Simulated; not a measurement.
**LaF3: density, localisation and related maps**

```yaml
crystal:
  lattice:
    - [4.11018, 0.00000, 0.00000]
    - [-2.05509, 3.55952, 0.00000]
    - [0.00000, 0.00000, 7.24338]
  atoms:
    - { symbol: La, position: [0.33333, 0.66667, 0.25000] }
    - { symbol: La, position: [0.66667, 0.33333, 0.75000] }
    - { symbol: F, position: [0.00000, 0.00000, 0.25000] }
    - { symbol: F, position: [0.00000, 0.00000, 0.75000] }
    - { symbol: F, position: [0.33333, 0.66667, 0.58009] }
    - { symbol: F, position: [0.66667, 0.33333, 0.08009] }
    - { symbol: F, position: [0.33333, 0.66667, 0.91991] }
    - { symbol: F, position: [0.66667, 0.33333, 0.41991] }
```

Space group P6₃/mmc; a structure taken from a database or generated by program, which may or may not match a known phase; changed on purpose from its base cell (volume × 0.94, shape and atoms relaxed); computed pressure about 8 GPa in this cell.

Theory: DFT PBE, scalar-relativistic, plane waves, PAW.

In a PAW calculation such maps are meaningful between the atoms, not at the nuclei.

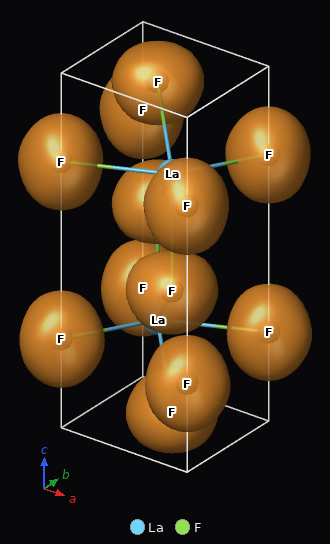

Figure 1. Isosurface of the electron localisation function at 0.6 (orange), seen slightly off an axis. Core shells and regions of very low density are left out. Sticks mark near contacts.

Question: Identify the bonds, lone pairs and shells in this picture.

Answer: The ELF exceeds this value in six regions wrapped around F (the valence shell of each), counted in one cell of 8 atoms. Any copies at cell faces, edges or corners count once. Along the contacts the grid gives the following. La–F (2.37 Å): the ELF is about 0.25 at the midpoint and 0.15 at its lowest between the atoms (a closed-shell, largely ionic contact). La–F (2.67 Å): the ELF is about 0.15 at the midpoint: an ionic contact with no shared pair.

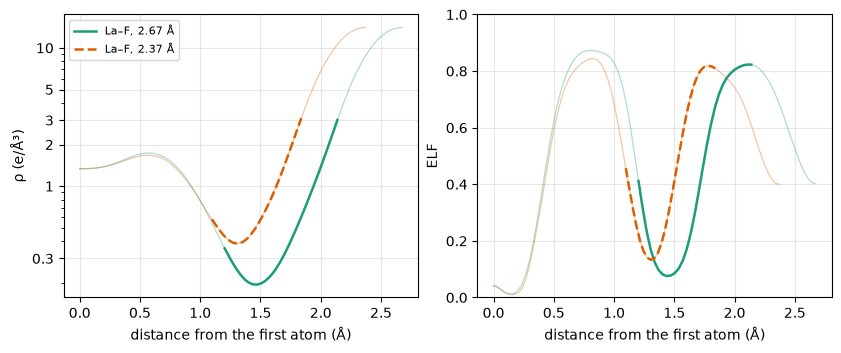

Figure 2. Valence pseudo-density and electron localisation function along straight lines between neighbouring atoms. Thin, pale parts lie inside the atomic spheres.

Question: What kind of bonding do the profiles show?

Answer: La–F (2.67 Å): ρ is about 0.23 e/Å³ halfway, with its minimum of 0.19 e/Å³ about 1.5 Å from La; the ELF is about 0.15 at the midpoint (an ionic contact with no shared pair).
La–F (2.37 Å): ρ is about 0.45 e/Å³ halfway, with its minimum of 0.38 e/Å³ about 1.3 Å from La; the ELF is about 0.25 at the midpoint and 0.15 at its lowest between the atoms; a closed-shell, largely ionic contact.

Question: Does the calculation give a band gap?

Answer: It is gapped, with a Kohn–Sham gap of 6.1 eV at the computed k-points, an upper bound to the gap of this method.

A run of the PBE fixed-volume relaxation behind this (8 atoms in its input) needed 16 s (wall time) on one thread of Intel Xeon 6975P-C (Granite Rapids), with a peak memory of 0.44 GiB. Command: `dft run input.yaml --threads 1 --pin off --max-ram 2560MiB --backend cpu --events-out ev --progress --plain --runs-dir out`. The host was shared with other jobs. The program was a development build.
